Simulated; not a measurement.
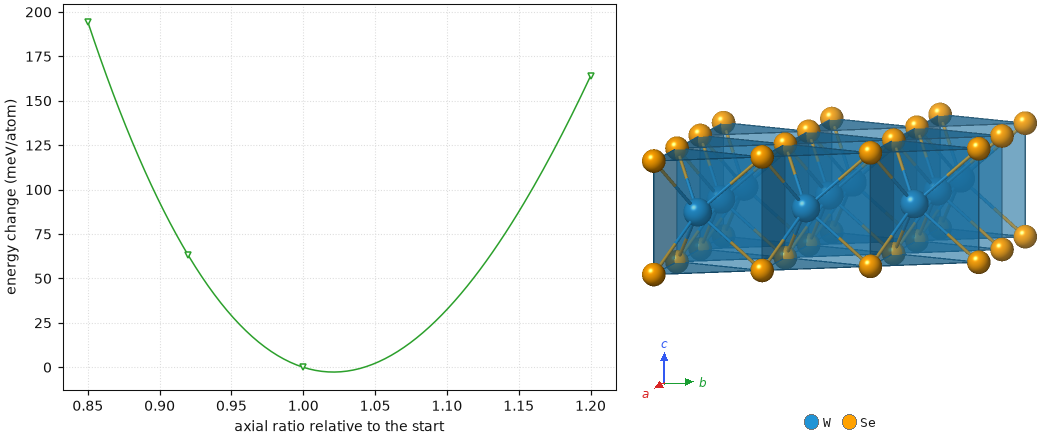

The figure shows the energy change against relative axial ratio for WSe₂, space group P-6m2 (No. 187). The slab (repeated in the plane, vacuum cut away) is drawn beside the plot.

Structure:
```
CELL_PARAMETERS angstrom
3.31794 0.00000 0.00000
-1.65897 2.87342 0.00000
0.00000 0.00000 16.65814
ATOMIC_POSITIONS crystal
W 0.00000 0.00000 0.00000
Se 0.33333 0.66667 0.09979
Se 0.33333 0.66667 0.90021
```

Computed with an electronic-structure code: deformation of a crystal at fixed volume, lengths along the axis scaled against those across it, fractional coordinates fixed, by plane-wave density functional theory with PAW datasets, free energies less that of the undisturbed cell; scalar-relativistic. Level: PBE with D3(BJ), no spin polarisation.

- wave cutoff: 420 eV
- k mesh: 12×12×2
- occupations: Gaussian
- smearing width: 0.05 eV
- k shift: (0, 0, 0) (mesh steps)
- start: as given
- path: axial
- axis direction: (0, 0, 1) (Cartesian unit vector)

> Where does the curve of the energy change have its lowest point?

The lowest computed point is at relative axial ratio 1.00 (0 meV/atom).

Keep in mind: reference crystal is not relaxed; the atomic fractions, and in a volume scan the shape, are frozen while scaling, which makes layered, chain and framework solids too stiff.

Cost: 4 of the runs behind this (PBE+D3(BJ) single point; inputs of 3 atoms) took 12 to 18 s of wall time each, on one thread (processor not recorded). The program was a development build.
